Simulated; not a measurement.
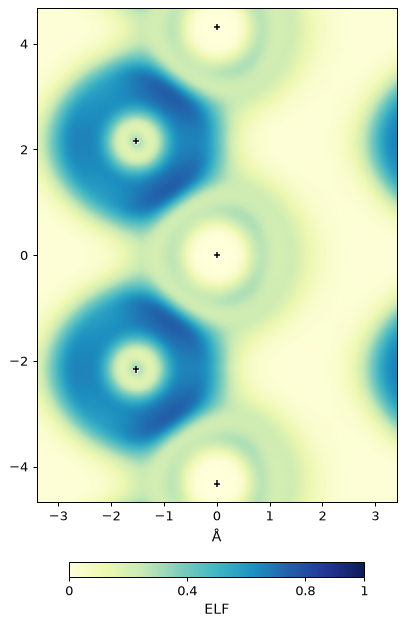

The ELF on a plane through atoms (crosses mark nuclei in the plane).

Level of theory: DFT PBE+D3(BJ), scalar-relativistic, plane waves, PAW.

Candidates:
A. BN, a = 2.50 Å, b = 2.50 Å, c = 6.24 Å, α = 90.00°, β = 90.00°, γ = 120.00°. Space group P6₃/mmc; changed on purpose from its base cell (volume × 0.94, shape and atoms relaxed); computed pressure about 2 GPa in this cell.
B. InAs, a = 6.11 Å, b = 6.11 Å, c = 6.11 Å, α = 90.00°, β = 90.00°, γ = 90.00°. Space group F-43m.
C. In8As8CO2 (slab), a = 8.64 Å, b = 8.64 Å, c = 24.89 Å, α = 90.00°, β = 90.00°, γ = 120.00°. 

### Which system is this?

Candidate B: InAs on the (011) plane of the conventional cell, which holds In and As. In–As (2.65 Å): the ELF peaks at about 0.75 between the atoms.

Time and hardware: 3 timed runs behind this (inputs of 2 to 19 atoms) needed 4.5 s to 31 min of wall time each, on 1 to 8 threads of various Arm Neoverse and Intel Xeon processors. The hosts were shared, and the program was a development build.
